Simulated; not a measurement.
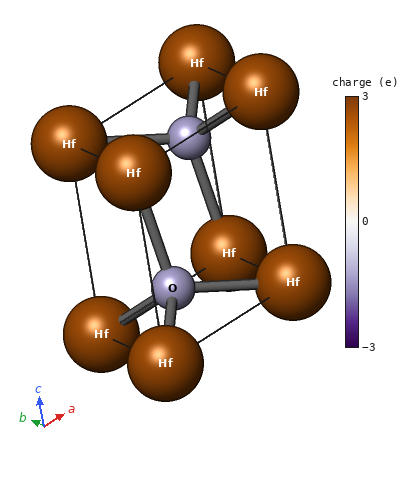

A ball-and-stick rendering, viewed slightly off an axis. The simulation cell is drawn as a box. The atoms of this HfO2 cell are coloured by their Bader charge.

Electronic-structure method: DFT PBEsol, scalar-relativistic, plane waves, PAW. Parameters: plane-wave cutoff 420 eV, an 8×8×8 sampling of the Brillouin zone, Gaussian smearing of 0.02 eV, no spin polarisation.

What do the colours say about charge transfer?

Answer. Most positive: Hf; most negative: O. Charges: about Hf +2.7 e; O -1.3 e.

The cell started as a structure as deposited in the Crystallography Open Database. Earlier steps of the study may have refined or changed the cell and positions. The program was used for an electronic-structure calculation on it.

At this level of theory the cell isn't at rest (stretched, at -8 GPa), so its distances can differ from those at equilibrium, the more so the softer the solid.

Time and hardware: a run of the PBEsol single point behind this (3 atoms in its input) took 13 s of wall time on one thread of Intel Xeon 6975P-C (Granite Rapids), with a peak memory of 0.38 GiB. The host was shared, so the time is rough. The program was a development build.
